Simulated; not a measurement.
Start from this file.

```
CELL_PARAMETERS angstrom
2.51214 0.00000 0.00000
-1.25607 2.17558 0.00000
0.00000 0.00000 8.36125
ATOMIC_POSITIONS crystal
B 0.00000 0.00000 0.00000
B 0.33333 0.66667 0.50000
N 0.33333 0.66667 0.00000
N 0.66667 0.33333 0.50000
```

### Work out the structure from the coordinates.

The compound is BN. Symmetry: P-6m2 (No. 187), primitive hexagonal lattice. Counting shared atoms by their share gives 2 B, 2 N, or 4 atoms. About every B there are three N in a trigonal planar arrangement at 1.45 Å. The N atoms are each bonded to three B in a trigonal planar arrangement at 1.45 Å. The bonds build BN layers parallel to (001).

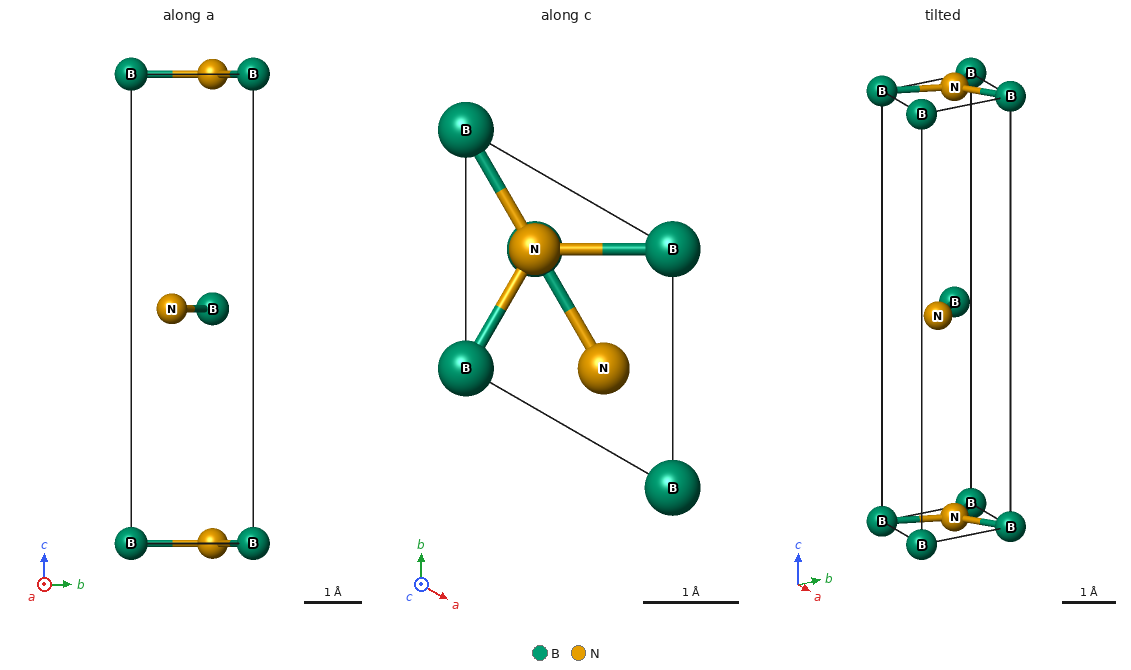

Ball-and-stick drawing of the structure, looking along the a axis, along the c axis and slightly off an axis. Atoms at the boundary of the conventional unit cell (the box) are drawn once for each face, edge or corner they touch.

Provenance: a structure listed in the Materials Project. The geometry was optimised with DFT PBE, scalar-relativistic, plane waves, PAW.

A run of the PBE cell relaxation behind this (4 atoms in its input) took 7.6 s of wall time on one thread of Arm Neoverse V1, with a peak memory of 0.32 GiB. The host was shared with other jobs. The program was a development build.
